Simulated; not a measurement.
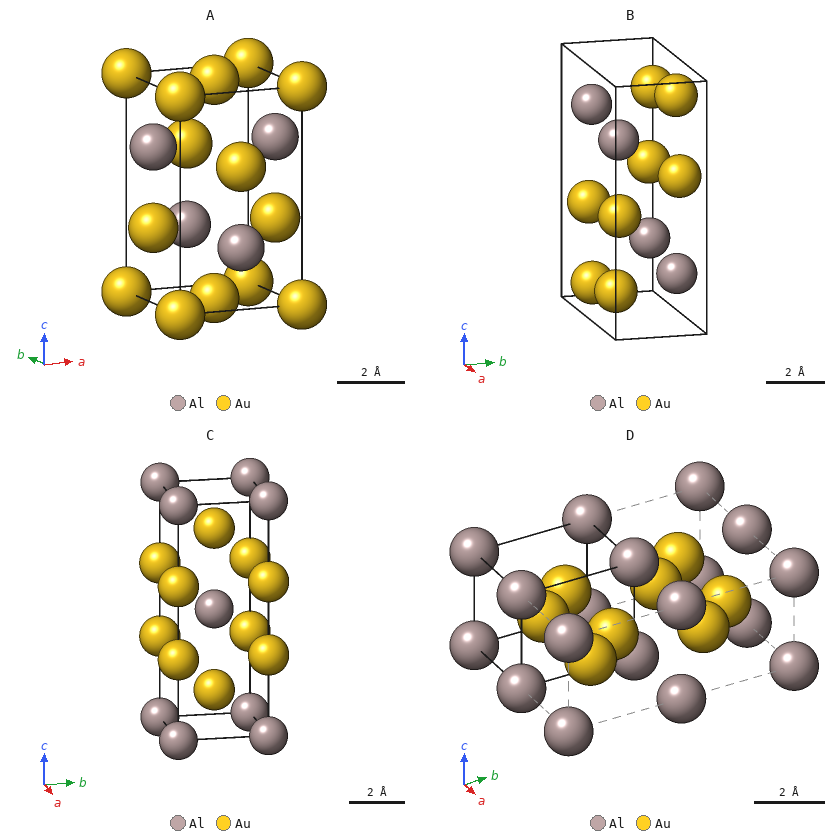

Four structures of AlAu2, each relaxed to rest (conventional cells in solid outline, small ones repeated, each panel with its own scale). Method: DFT PBE, scalar-relativistic, plane waves, PAW, without spin polarisation.

What are the structures shown?

A: 6 atoms a cell on a primitive tetragonal lattice, P4/nmm; B: 12 atoms a cell on a primitive orthorhombic lattice, Pnma; C: 6 atoms a cell on a body-centred tetragonal lattice, I4/mmm; D: AlB₂ type, P6/mmm.

Rank them by energy, lowest first.

B, then C (+12 meV/atom), A (+94 meV/atom) and D (+276 meV/atom), energies at zero smearing.

Collect the results in a table.

| panel | structure | E − E(lowest) (meV/atom) | volume (Å³/atom) | gap (eV) |
| --- | --- | --- | --- | --- |
| B | Pnma | 0 | 17.0 | metal |
| C | I4/mmm | 12 | 16.8 | metal |
| A | P4/nmm | 94 | 18.0 | metal |
| D | P6/mmm | 276 | 17.8 | metal |

Some of these may be structure types tried for this composition rather than known phases, and the most stable form need not be among them. Gaps are taken on the k-mesh, the band path or extra points of each run.

Time and hardware: 4 timed runs behind this (PBE cell relaxation; inputs of 3 to 12 atoms) took 43 s to 8.2 min of wall time each, on one thread of Intel Xeon Platinum 8375C (Ice Lake) or Intel Xeon Platinum 8581C (Emerald Rapids), where recorded. Some hosts were shared, so the times are rough. The program was a development build.
